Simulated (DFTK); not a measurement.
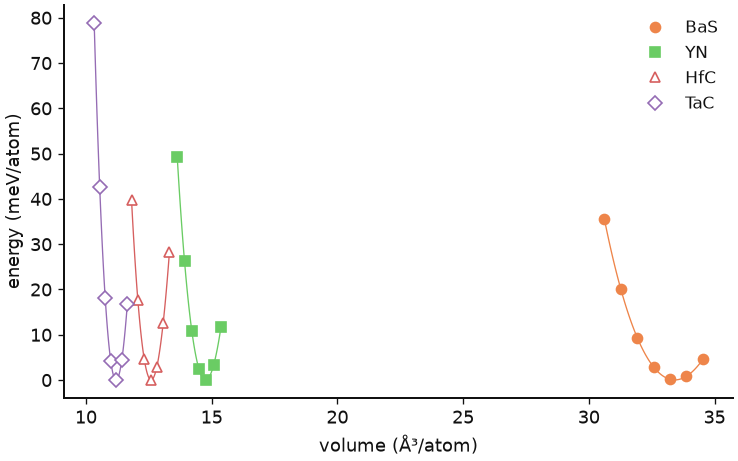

Energy against volume, with one curve for each compound, for BaS, HfC, TaC and YN (all in space group Fm-3m (No. 225)).

Settings that differ: BaS: wave cutoff 871 eV, k mesh 7×7×7; YN: wave cutoff 1140 eV, k mesh 9×9×9; HfC: wave cutoff 1120 eV, k mesh 10×10×10; TaC: wave cutoff 1120 eV, k mesh 10×10×10.

The fitted equilibrium volumes, smallest first, are TaC 11.199, HfC 12.593, YN 14.759, BaS 33.417 Å³/atom. The fitted bulk moduli, smallest first, are BaS 41.4, YN 159.2, HfC 236.7, TaC 323.5 GPa.

Method: plane-wave DFT, no spin polarisation; energies at scaled volumes of the given cell, shape and fractions fixed, counted from the fit's minimum, third-order Birch-Murnaghan fit (DFTK 0.8.2). Level: PBE.

- occupations: Fermi–Dirac
- smearing width: 0.05 eV
- potentials: dojo.nc.sr.pbe.v0_4_1.standard

Caveats: this release of the barium file is off (BaS).

Timing: 4 timed runs behind this (PBE equation of state; inputs of 2 atoms) took 8.9 to 24 min of wall time each, on one thread of various AMD EPYC and Intel Xeon processors. Launch command: `julia --threads=1 run.jl`. The hosts were shared with other jobs, which can slow a run.
